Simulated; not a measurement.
# Calculations on TlI

Part 1: Vibrations

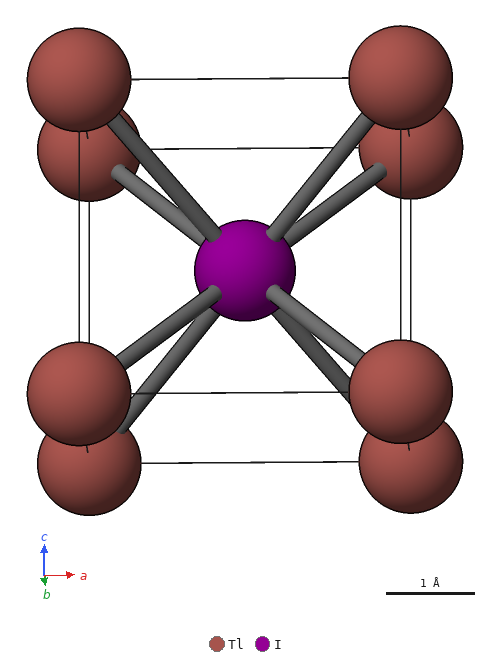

Phonons of crystalline TlI relaxed at 22 GPa, space group Pm-3m (No. 221), at the zone centre. A ball-and-stick model of the cell of the calculation, seen from a free direction.

Computed with DFT PBE+D3(BJ), scalar-relativistic, plane waves, PAW. Set-up: plane-wave cutoff 420 eV; k-point mesh 12 × 12 × 12; occupations gaussian; smearing width 0.01 eV; target pressure 22 GPa; no spin polarisation.

**Give the spectrum at this point.**

The calculation's cell holds 2 atoms, so there are 3 optical modes, in 1 level. The optical modes span T₁u. No level is unstable.

| level | symmetry | frequency (cm⁻¹) | activity |
| --- | --- | --- | --- |
| 1 | T₁u | 115 | infrared-active |

The crystal is a metal, so free carriers screen the infrared response.

The modes drawn as arrows (one member of each degenerate set):

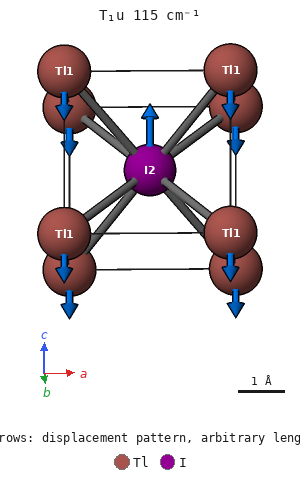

Part 2: One mode

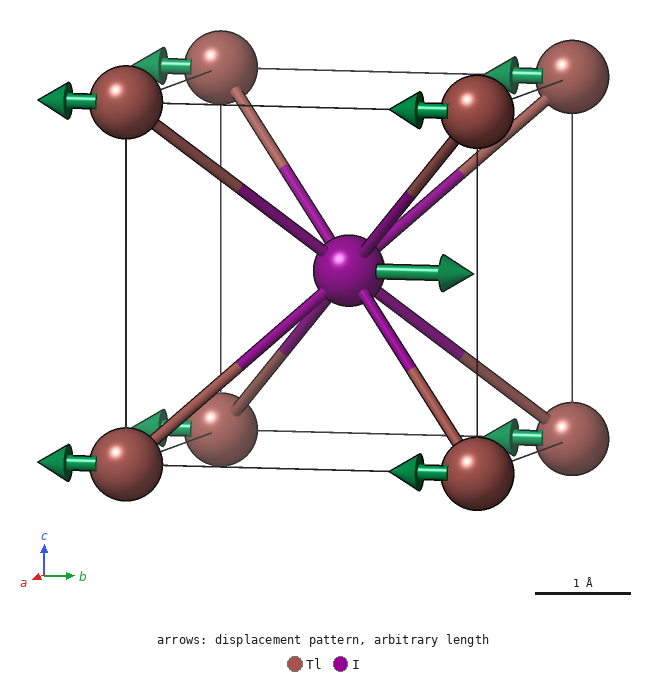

One vibrational mode of a crystal of TlI relaxed at 11 GPa at the zone centre. The green arrows are the displacements of the atoms (eigenvector over the root of the mass), of arbitrary overall length and sign. The picture is a ball-and-stick view of the cell of the calculation, seen from a free direction.

All numbers below come from DFT PBE+D3(BJ), scalar-relativistic, plane waves, PAW. (plane-wave cutoff 420 eV; k-point mesh 10 × 10 × 10; occupations gaussian; smearing width 0.01 eV; target pressure 11 GPa; no spin polarisation)

Frequencies are those without the non-analytic (LO–TO) term.

> Describe the mode and give its frequency.

This is the T₁u mode (triply degenerate; one member of the set is drawn) at 86 cm⁻¹, the only optical level, infrared-active by symmetry. The I sublattice moves against the Tl sublattice, along b; the kinetic energy is shared as I 62 %, Tl 38 %.

Part 3: One mode

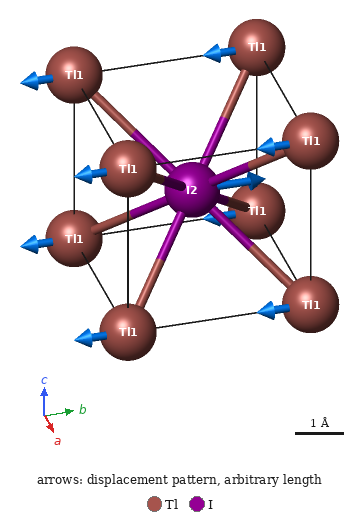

One vibrational mode of crystalline TlI relaxed at 5 GPa at the zone centre. Displacements are drawn as blue arrows; their common scale and sign are arbitrary. The picture is a ball-and-stick view of the cell of the calculation, seen from a free direction.

These are results of an electronic-structure code, DFT PBE+D3(BJ), scalar-relativistic, plane waves, PAW, not measurements. (plane-wave cutoff 420 eV; k-point mesh 8 × 8 × 8; occupations fixed; target pressure 5 GPa; no spin polarisation)

Frequencies are those without the non-analytic (LO–TO) term.

What mode is this, and where does it lie in the spectrum?

Answer. This is the T₁u mode (triply degenerate; one member of the set is drawn) at 65 cm⁻¹, the only optical level, infrared-active by symmetry. The I sublattice moves against the Tl sublattice, along b; the kinetic energy is shared as I 62 %, Tl 38 %. Its infrared intensity is 5.2 (D/Å)²/amu for the set. The value is the transverse one; the longitudinal partner lies at 105 cm⁻¹.

Part 4: Softest mode

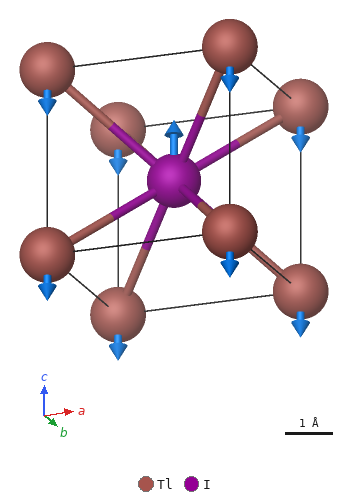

The lowest optical mode of solid TlI, space group Pm-3m (No. 221), at the zone centre. Displacements are drawn as blue arrows; their common scale and sign are arbitrary. The picture is a ball-and-stick view of the cell of the calculation, seen from a free direction.

All numbers below come from DFT PBE+D3(BJ), scalar-relativistic, plane waves, PAW. Set-up: plane-wave cutoff 420 eV; k-point mesh 6 × 6 × 6; occupations fixed; no spin polarisation.

Frequencies are those without the non-analytic (LO–TO) term.

Q: Is this crystal at a minimum with respect to the drawn distortion?

A: Yes: this softest mode has a real frequency, and so have all others here. That speaks for this wave vector alone: the rest of the zone wasn't checked in this run. This is the T₁u mode (triply degenerate; one member of the set is drawn) at 33 cm⁻¹, the only optical level, infrared-active by symmetry. The I sublattice moves against the Tl sublattice, along c; the kinetic energy is shared as I 62 %, Tl 38 %. Its infrared intensity is 4.4 (D/Å)²/amu for the set. The value is the transverse one; the longitudinal partner lies at 84 cm⁻¹.

Cost: 4 timed runs behind this (PBE+D3(BJ) phonon) needed 65 s to 1.9 min of wall time each, on one thread (processor not recorded). Launch command: `dft run input.yaml --threads 1 --pin off --max-ram 1228MiB --backend cpu --events-out ev --progress --plain --runs-dir out`. The program was a development build.
